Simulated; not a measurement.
Read the following structure.

```cif
data_structure
_symmetry_space_group_name_H-M 'P -3 m 1'
_symmetry_Int_Tables_number 164
_cell_length_a 3.4369
_cell_length_b 3.4369
_cell_length_c 5.1144
_cell_angle_alpha 90.000
_cell_angle_beta 90.000
_cell_angle_gamma 120.000
_cell_volume 52.32
loop_
_atom_site_label
_atom_site_type_symbol
_atom_site_symmetry_multiplicity
_atom_site_Wyckoff_symbol
_atom_site_fract_x
_atom_site_fract_y
_atom_site_fract_z
_atom_site_occupancy
Pt1 Pt 1 a 0.00000 0.00000 0.00000 1
S1 S 2 d 0.33333 0.66667 0.25000 1
```

### What would you see if this were drawn?

The structure is one of PtS₂. The lattice is primitive hexagonal and the space group P-3m1 (No. 164). The arrangement is known as cadmium iodide (CdI₂, 1T) type. Cell content 1 Pt, 2 S; Z = 1. The coordination shell of Pt holds six S in an octahedral arrangement at 2.36 Å. S is linked to three Pt in a trigonal pyramidal arrangement at 2.36 Å. The contacts within bonding distance build PtS2 layers parallel to (001).

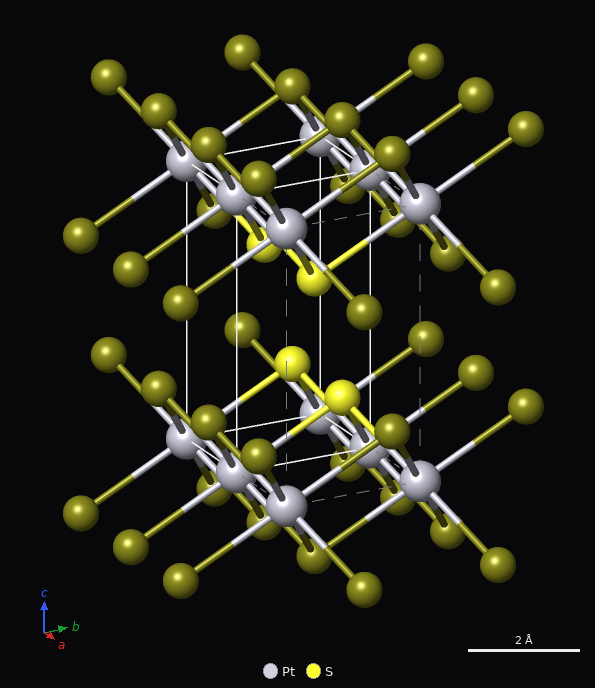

Drawn in the ball-and-stick manner and seen slightly off an axis. A block of 2×1×1 cells is shown, with one conventional unit cell in solid outline. Every bond is drawn to its end, so some atoms lie outside the box, in fainter colours.

Origin of the cell: a structure as deposited in the Crystallography Open Database. The cell was then strained or its atoms displaced on purpose. An electronic-structure calculation with the program was run on it.

At this level of theory the cell isn't at rest (compressed, at 6 GPa), so its distances can differ from those at equilibrium, the more so the softer the solid.

The PBEsol single point behind this (3 atoms in its input) took 11 s of wall time on one thread (processor not recorded). The program was a development build.
